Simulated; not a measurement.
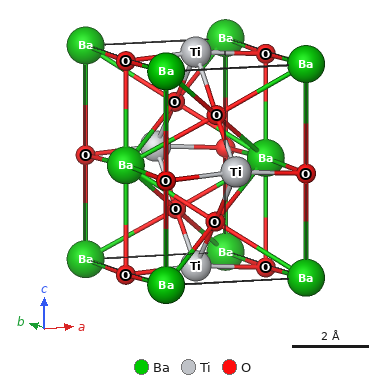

Ball-and-stick drawing of the structure, looking slightly off an axis. One conventional unit cell is framed, with atoms on its boundary repeated. Cell: a = 4.01 Å, b = 5.71 Å, c = 5.73 Å, α = 90.00°, β = 90.00°, γ = 90.00°.

The model is a structure as deposited in the Crystallography Open Database, scaled to 102.1 % of the listed volume; its atoms and cell weren't optimised. An electronic-structure calculation with the program was run on it.

Summary of the structure:

Answer. Chemical formula BaTiO3. Space group Amm2 (No. 38), lattice base-centred orthorhombic. One cell contains 2 Ba, 2 Ti, 6 O, 10 atoms in all. Ba is linked to twelve O in a cuboctahedral arrangement at about 2.8 to 2.9 Å. Ti sits among six O in a distorted octahedral arrangement at about 1.9 to 2.1 Å. O is coordinated by four Ba and two Ti in a distorted octahedral arrangement (about 2.8 to 2.9 Å to Ba, 1.9 to 2.1 Å to Ti). The bonds build a three-dimensional framework.

Level of theory and settings: DFT, PAW plane waves, r2SCAN, a basis cut at 500 eV, k-points about 0.26 Å⁻¹ apart, cold smearing of 0.098 eV, no spin polarisation.

Is the electronic structure metallic or gapped?

Answer. A semiconductor at this level, with a gap of 2.21 eV on the k-mesh.

What are the atomic charges by Bader's partition?

Answer. Ba +1.58 e; Ti +2.31 e; O -1.30 e.

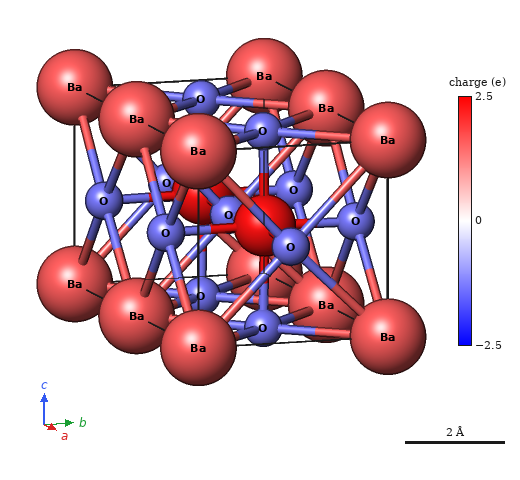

The atoms coloured by those charges. The run's cell of 10 atoms is drawn, so axes and origin can differ from the first picture.

Is the structure relaxed at this level of theory?

Answer. No. The largest force is 0.38 eV/Å, on O. The pressure is -4.3 GPa, so the cell would contract.

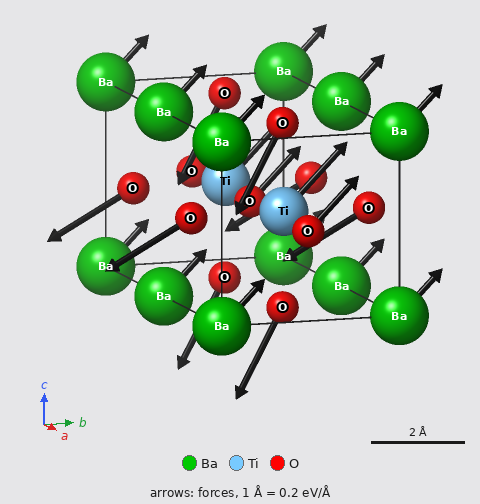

The forces as arrows. The run's cell of 10 atoms is drawn, so axes and origin can differ from the first picture.

Cost: the run behind this (10 atoms in its input) took 2.7 min (wall time) on one thread (processor not recorded). The program was a development build.
